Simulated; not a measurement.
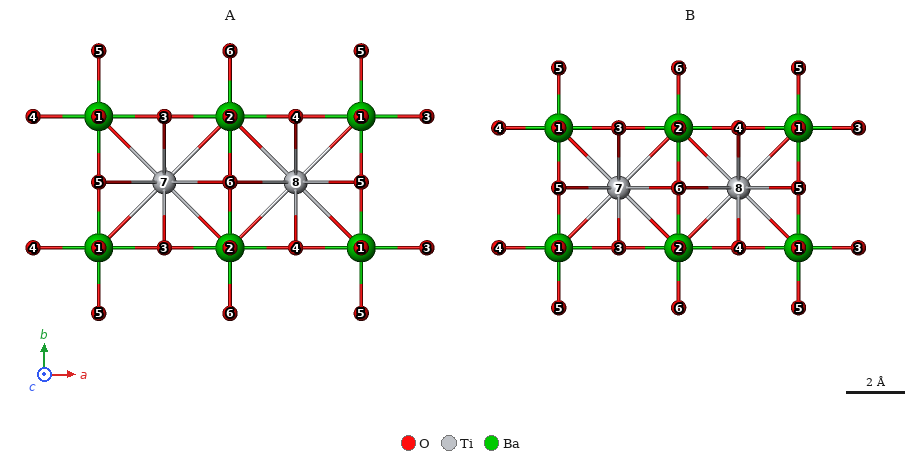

Two geometries of solid BaTiO3 (set up in Pm-3m), drawn at one scale. One is the start of a relaxation, the other its converged end. Style: ball-and-stick. Shown: the cell of the calculation, along the c axis.

Theory: DFT, PAW plane waves, r2SCAN. Settings: plane-wave cutoff 500 eV; k-point mesh 3 × 6 × 6; occupations fermi dirac; smearing width 0.1 eV; collinear spin; cell and atoms relaxed; at most 40 steps.

Question: Which geometry has the lower energy?

Answer: Structure A is the relaxed one. The start goes back to a measured structure. After 5 accepted moves (7 points after the start) the energy has fallen by 378 meV per atom. All forces vanish by symmetry, so only the cell relaxes. Pressure: 34.74 GPa at the start and 0.02 GPa at the end. At 2 points the geometry stayed and the basis and grid were re-selected for the new cell (energy shift of 3.6 meV per atom at most each time). No atom moves by more than 0.005 Å relative to the cell. Cell: a 8.285 → 9.071 Å (+9.5 %), b = c 4.143 → 4.536 Å (+9.5 %). Volume +31.2 %. Among the contacts that change: Ba–Ti 3.588 → 3.928 Å, O–Ti 2.929 → 3.207 Å, Ba–O 2.071 → 2.268 Å. The space group stays Pm-3m (No. 221). The run took 4.9 min on 2 threads of Arm Neoverse V2, on a shared host, peak memory 1.1 GiB.

Ba sits on the octahedral site here and Ti on the 12-fold one, the reverse of the real perovskite.
